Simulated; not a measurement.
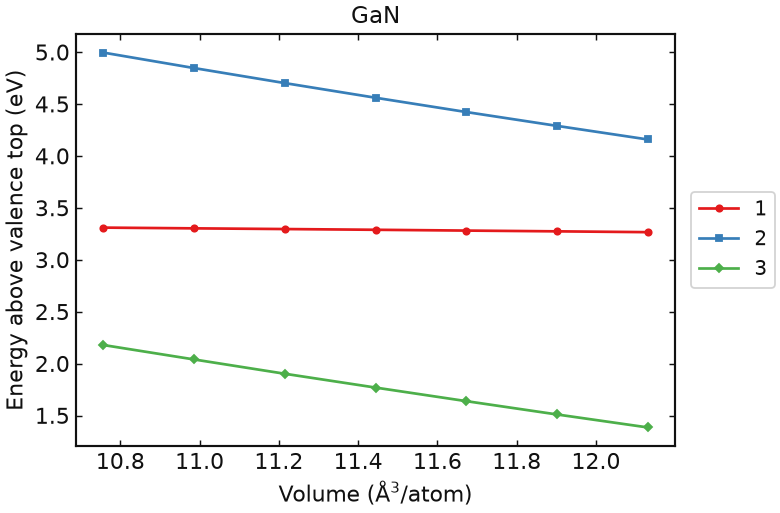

Lowest conduction level at each named k point, counted from the valence-band top at Γ. The curves are numbered.

System: zincblende GaN, space group F-43m (No. 216), 2 atoms in the primitive cell. The cell is scaled uniformly. Method: LDA, PseudoDojo standard (LDA files), no spin polarisation, no spin-orbit coupling, 10×10×10 k mesh, 1143 eV cutoff, Fermi-Dirac smearing of 0.05 eV.

Which curve belongs to which k point: L, X and Γ?

1 is X; 2 is L; 3 is Γ. Γ falls by 0.79 eV, X falls by 0.04 eV and L falls by 0.84 eV.

Which of these conduction levels is lowest, and does that change?

The lowest is the one at Γ, over the whole range, so among these points the gap stays direct.

LDA, GGA and most meta-GGA functionals understate gaps. The usual form of GaN is wurtzite.

Run times: 7 timed runs behind this (inputs of 2 atoms) took 1.1 to 5.4 s of wall time each (median 1.2 s), on 2 threads of Intel Xeon Platinum 8375C (Ice Lake) or Intel Xeon Platinum 8581C (Emerald Rapids). The hosts were shared, and the program was a development build.
